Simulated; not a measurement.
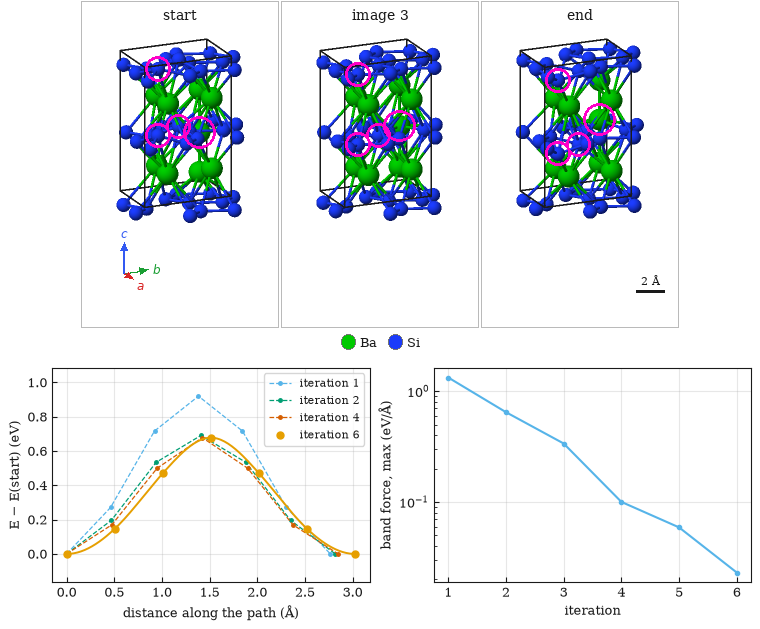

NEB run on a defect cell of composition Ba9Si16 (25 atoms in the cell). Images are numbered from 0 (start) to 6 (end). The plot follows the band through its iterations. Style: ball-and-stick. Shown: the simulation cell (origin moved), slightly off an axis. The atoms that move most are ringed. Bonds to atoms that aren't drawn are left out.

Theory: DFT PBE, scalar-relativistic, plane waves, PAW. Run with plane-wave cutoff 420 eV; k-point mesh 3 × 3 × 2; Gaussian smearing 0.1 eV; 5 movable images; climbing image.

Q: Did the band converge, and can the barrier be trusted?

A: The run is converged, with reservations. The band converged in 6 iterations. The largest component of the band force went from 1.3 to 0.023 eV/Å. The climbing image converged on the top of the path. Its curvatures weren't checked. The first iteration put the highest image at 0.92 eV. The barrier is about 0.68 eV in both directions, with image 3 at the top; the ends have the same energy.

Limits of the set-up: the periodic images lie only 8.3 Å apart, so the values are limited by the cell's size.

Cost: 15 min on 4 threads of Arm Neoverse V1 (shared host), peak memory 3.8 GiB.
